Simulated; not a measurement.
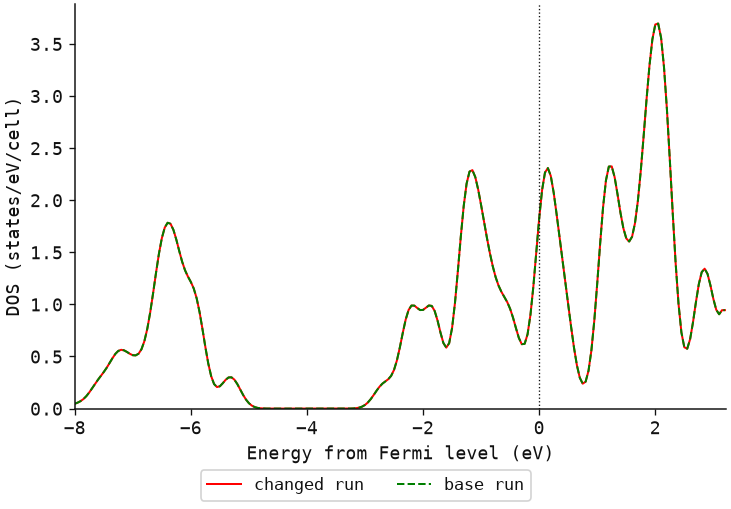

Densities of states of two runs on SrTl, space group Pm-3m, 2 atoms in the cell, each from its own Fermi level, built from the levels of each run's k mesh with Gaussians 0.4 eV wide, which blur the band edges.

Base run: DFT with PBEsol, PAW plane waves, no spin polarisation, 5×5×5 k mesh, 420 eV cutoff, Fermi-Dirac smearing of 0.13 eV.

The second run changes basis.ecutwfc from 420 eV to 51.4 Ry.

Question: What does the change do to the electronic structure?

Answer: Almost nothing at this scale: the two curves lie nearly on top of each other. Both runs have no gap on their mesh. The free energy falls by 0.7 meV an atom.

On the base run: Spin-orbit coupling is left out, which matters for Tl.

Of two timed runs behind this (inputs of 2 atoms), the shorter needed 0.9 s of wall time and the longer 1.7 s, on one thread (processor not recorded). The program was a development build.
